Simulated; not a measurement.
Consider NbPd3.

```
Nb Pd
1.0
     3.87000    0.00000    0.00000
     0.00000    3.87000    0.00000
     0.00000    0.00000    7.96000
Nb Pd
2 6
Direct
  0.00000 0.00000 0.00000
  0.50000 0.50000 0.50000
  0.00000 0.50000 0.25000
  0.50000 0.00000 0.75000
  0.50000 0.00000 0.25000
  0.00000 0.50000 0.75000
  0.00000 0.00000 0.50000
  0.50000 0.50000 0.00000
```

Space group I4/mmm; computed pressure about 6 GPa in this cell; computed without spin polarisation.

All numbers below come from DFT r2SCAN, scalar-relativistic, plane waves, PAW.

Question: Predict the valence pseudo-density and electron localisation function between the atoms.

Answer: Nb–Pd (2.74 Å): ρ at the midpoint is about 0.31 e/Å³; the ELF is about 0.20 at the midpoint (no shared electron pair shows on this line).
Pd–Pd (2.74 Å): ρ at the midpoint is about 0.32 e/Å³; the ELF is about 0.20 at the midpoint: no localised pair shows between them.

Question: Metal or insulator at this level of theory?

Answer: It has no gap at the Fermi level in this calculation.

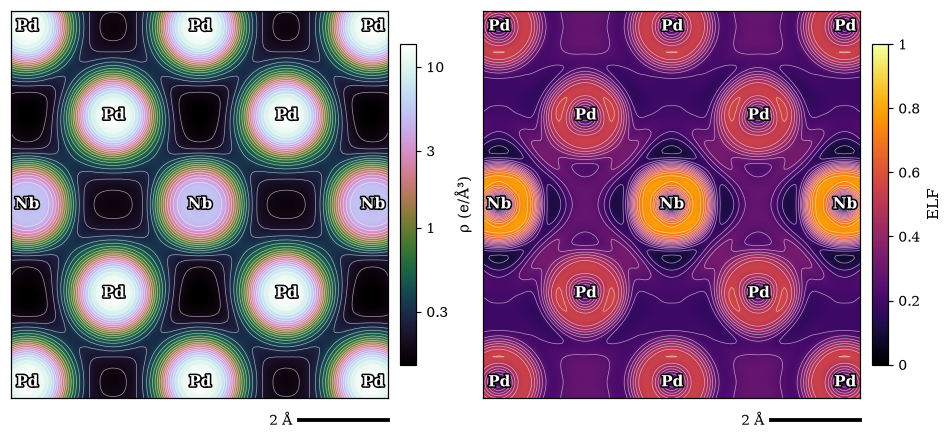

Computed valence pseudo-density and electron localisation function on the (100) plane of the conventional cell, in this order. 

Core electrons are frozen (PAW), and the valence fields are smoothed inside the atomic spheres.

Timing: the r2SCAN single point behind this (4 atoms in its input) took 2.7 min on one thread of Arm Neoverse V1, with a peak memory of 1.1 GiB. Launch command: `dft run input.yaml --threads 1 --pin off --max-ram 2560MiB --backend cpu --events-out ev --progress --plain --runs-dir out`. The host was shared, so the time is rough. The program was a development build.
